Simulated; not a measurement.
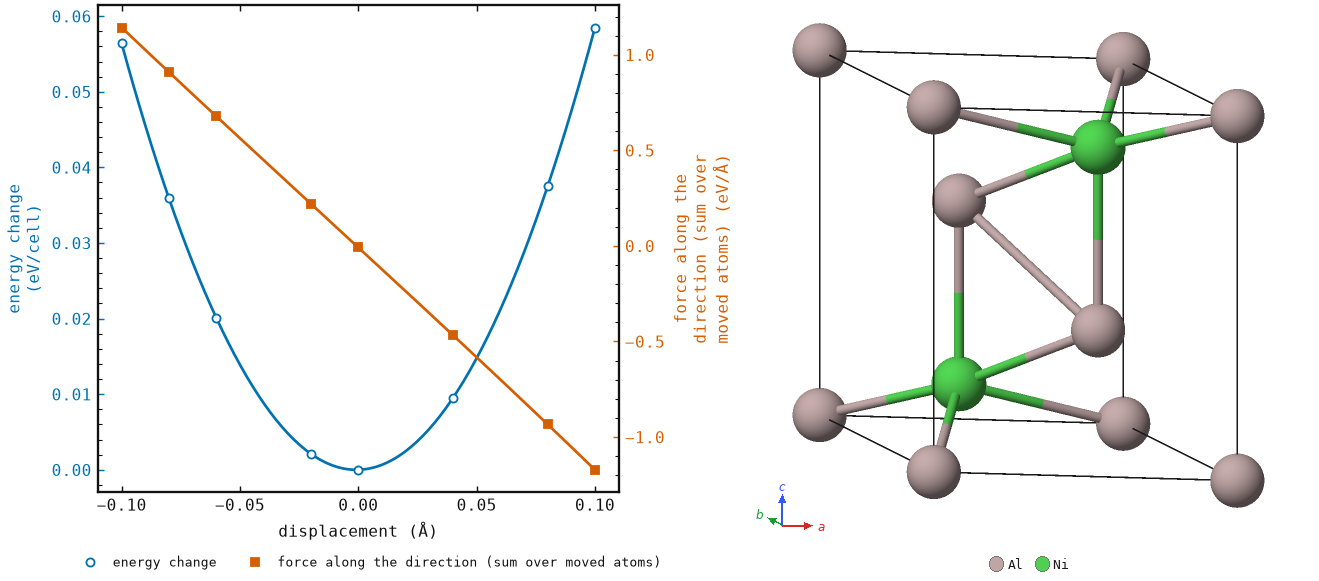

The plot gives the computed energy change and force along the direction (sum over moved atoms) against displacement for Al₃Ni₂, space group P-3m1 (No. 164). The cell is drawn beside the plot.

Starting cell:
```xyz
5
Lattice="4.0031 0.0000 0.0000 -2.0016 3.4668 0.0000 0.0000 0.0000 4.8595" Properties=species:S:1:pos:R:3 pbc="T T T"
Al    0.0000    0.0000    0.0000
Al    0.0000    2.3112    3.1479
Al    2.0016    1.1556    1.7116
Ni    0.0000    2.3112    0.7074
Ni    2.0016    1.1556    4.1521
```

Method: one atom of a crystal moved along a line, all else fixed, by plane-wave density functional theory with PAW datasets, free energies less that of the undisturbed cell; scalar-relativistic. Level: PBEsol, no spin polarisation.

```csv
setting,value
wave cutoff,420 eV
k mesh,12×12×10
occupations,Gaussian
smearing width,0.15 eV
k shift,"(0, 0, 0) (mesh steps)"
start,relaxed
moved atom,2
direction,"(0, 0, 1) (Cartesian unit vector)"
```

Question: Does the undistorted structure sit at the bottom of the curve?

Answer: Yes: the energy rises on both sides of the starting structure, which is therefore a minimum along this path.

Question: How does the force along the direction (sum over moved atoms) vary with displacement?

Answer: It falls from 1.14 eV/Å at displacement −0.10 Å to −1.17 eV/Å at 0.10 Å, and changes sign near 0.00 Å.

Question: What does the calculation give for the harmonic force constant k (E = k x²/2 near the start)?

Answer: 11.4 eV/Å².

Note: no spin polarisation, a magnetic state may lie lower.

Timing: 8 of the runs behind this (PBEsol single point; inputs of 5 atoms) took 22 to 33 s of wall time each (median 23 s), on one thread of Arm Neoverse V2. Launch command: `dft run input.yaml --threads 1 --pin off --max-ram 2560MiB --backend cpu --events-out ev --progress --plain --runs-dir out`. The hosts were shared, so the times are rough. The program was a development build.
